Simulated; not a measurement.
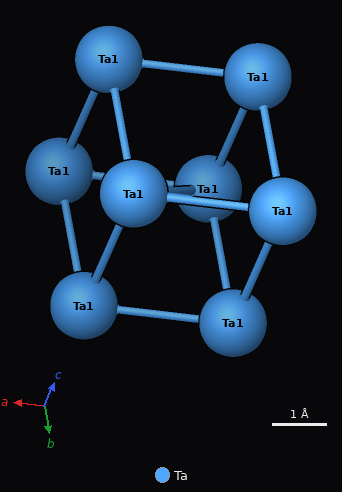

Fig. 1: The structure (ball-and-stick view of the cell of the calculation, seen at an oblique angle; atoms are numbered from 1 in the order of the input). An atom can appear more than once, as a periodic image.

**Mending a single-point calculation on Ta**

System: Ta (Im-3m, 1 atom in the cell).
Method of the first run: DFT, PBE, all-electron LAPW, scalar-relativistic.

The structure derives from an entry of the Crystallography Open Database. Text and figures count atoms from 1; the logs count them from 0 in places.

**Input file, the first run**
```yaml
crystal:
  lattice:
    - [-1.65128, 1.65128, 1.65128]
    - [1.65128, -1.65128, 1.65128]
    - [1.65128, 1.65128, -1.65128]
  atoms:
    - { symbol: Ta, position: [0.0, 0.0, 0.0] }
kpoints:
  mp_grid: { grid: [17, 17, 17] }
scf:
  occupations: { method: fermi_dirac, width: 0.08 }
hamiltonian:
  xc: pbe
  pseudopotentials:
    kind: all_electron
    lapw: { basis_error: 0.0005, muffin_tin_radii: { Ta: 1.602 } }
output:
  forces: true
  stress: true
  eigenvalues: true
```

Command:
```bash
dft run input.yaml --threads 1 --pin off --max-ram 2048MiB --backend cpu --events-out ev --progress --plain --runs-dir out
```

Hardware: 1 thread of AMD EPYC (Zen 3), 64 GiB of memory available, shared host.

**Output (the first run)**
```
Error: `kind: all_electron` solves this crystal on LAPW (the input types lapw, or this build lists no dataset of some species for it), and no LAPW basis is found for it: the given muffin-tin radii of Ta and Ta, or the smallest supported ones, add up to 3.204 Å, and 2.860 Å are free between these atoms; give smaller radii, or leave one out; where each species has a listed dataset, leave lapw and dirac_shells out and run without spin–orbit coupling, or set another kind (and leave the keys of all_electron out)
```

Q: What should be changed in this input?

A: The program refused the input: “`kind: all_electron` solves this crystal on LAPW (the input types lapw, or this build lists no dataset of some species for it), and no LAPW basis is found for it: the given muffin-tin radii of Ta and Ta, or the smallest supported ones, add up to 3.204 Å, and 2.860 Å are free between these atoms; give smaller radii, or leave one out …”

A run of the same system that converges differs from this input as follows (lines with − go, lines with + come):
```diff
-    lapw: { basis_error: 0.0005, muffin_tin_radii: { Ta: 1.602 } }
+    lapw: { basis_error: 0.0005, muffin_tin_radii: { Ta: 0.858 } }
```

**Output, shortened to warnings, some set-up lines, iterations and results (the second run)**
```
Basis set: ecut = 1011.2880347288453 eV, 1289 PW (Γ), exchange–correlation at level 2
Symmetry: 48 space group operations
k-points: 165 of 4913
Initial density: superposition of atomic densities (chi_scale 0.1, normalization cell)
[...]
SCF iter   1: F=—  HF=-424569.255447 eV  |F-HF|=—  |Δ(HF+E_count)|=         —  Δρ=4.22e-2  dr2=3.50e-1  ethr=7.79e-4  ⟨swp⟩=2.0  Hψ=28317  notcnv=0
SCF iter   2: F=—  HF=-424569.161423 eV  |F-HF|=—  |Δ(HF+E_count)|=   9.40e-2  Δρ=2.69e-2  dr2=1.37e-1  ethr=7.79e-4  ⟨swp⟩=2.0  Hψ=13199  notcnv=0
SCF iter   3: F=—  HF=-424569.139817 eV  |F-HF|=—  |Δ(HF+E_count)|=   2.16e-2  Δρ=1.56e-2  dr2=4.95e-2  ethr=3.05e-4  ⟨swp⟩=2.0  Hψ=12952  notcnv=0
SCF iter   4: F=—  HF=-424569.118061 eV  |F-HF|=—  |Δ(HF+E_count)|=   2.18e-2  Δρ=3.32e-3  dr2=1.60e-3  ethr=3.56e-6  ⟨swp⟩=2.0  Hψ=22455  notcnv=0
SCF iter   5: F=—  HF=-424569.117315 eV  |F-HF|=—  |Δ(HF+E_count)|=         —  Δρ=4.25e-4  dr2=1.64e-5  ethr=3.55e-6  ⟨swp⟩=2.0  Hψ=12509  notcnv=0
SCF iter   6: F=—  HF=-424569.117298 eV  |F-HF|=—  |Δ(HF+E_count)|=   1.76e-5  Δρ=1.05e-4  dr2=9.72e-7  ethr=3.65e-8  ⟨swp⟩=2.0  Hψ=12508  notcnv=0
SCF iter   7: F=-424569.117298 eV  HF=-424569.117298 eV  |F-HF|=2.50e-9  |Δ(HF+E_count)|=   6.39e-8  Δρ=1.39e-5  dr2=1.77e-8  ethr=2.16e-9  ⟨swp⟩=2.0  Hψ=12508  notcnv=0
SCF 1 converged in 7 iterations: F = -424569.117298 eV  dr2 = 1.77e-8
SCF converged after 7 iterations
Free energy (F): -424569.117298 eV
Harris-Foulkes:  -424569.117298 eV  (|F-HF|=2.50e-9)
Internal energy: -424569.089748 eV  (E = F + TS)
E sigma→0 (E₀):  -424569.103523 eV
Entropy (-TS):   -0.027550 eV (-27.550 meV/atom)
Fermi energy:    24.812016 eV
--- Per-component energies (eV) ---
  E_band       = -5086.605134
  E_kinetic    = 473935.787779
  E_xc         = -8623.679858
  E_electrostatic = -889881.197668  (all electrons and nuclei)
  E_smearing   = -0.027550  (= −TS)
  E_closure    = 0.000000  (closes the sum)
  E_atoms      = -424559.369556  (free atoms, spherical and without spin; not in F)
  Σ components = -424569.117298   (vs F -424569.117298, Δ=0.00e0)
  Basis errors (estimates in eV, not in F): energy 2.6e-4 per atom: plane waves 2.4e-4 (1.5e-4 summed), levels above the bands 2.2e-52, relativity 8.9e-8, radial functions 2.0e-5, core shells 2.6e-9; eigenvalues (radial functions only) 5.5e-6; not estimated: angular momenta, meshes, grids; target …
--- Forces (eV/Å), atoms counted from 1 ---
  atom   1  Ta    -0.00000000     0.00000000     0.00000000
  max |Σ_I F_I| component: 1.63e-29 eV/Å
--- Stress (GPa, compression-positive) ---
        3.060257       0.000000       0.000000
        0.000000       3.060257      -0.000000
        0.000000      -0.000000       3.060257
  P = ⅓ Tr σ = 3.0603 GPa (30.603 kbar)
```

**The two runs side by side**

| quantity | the first run | the second run |
| --- | --- | --- |
| outcome | refused | converged |
| free energy per atom (eV) | – | −424569.1173 |
| pressure (GPa) | – | 3.06 |
| volume per atom (Å³) | – | 18.01 |
| largest force (eV/Å) | – | 0.000 |
| SCF iterations | – | 7 |
| irreducible k-points | – | 165 |
| plane waves at Γ | – | 1289 |

Notes on the second run: Spin–orbit coupling is left out, which matters for Ta.
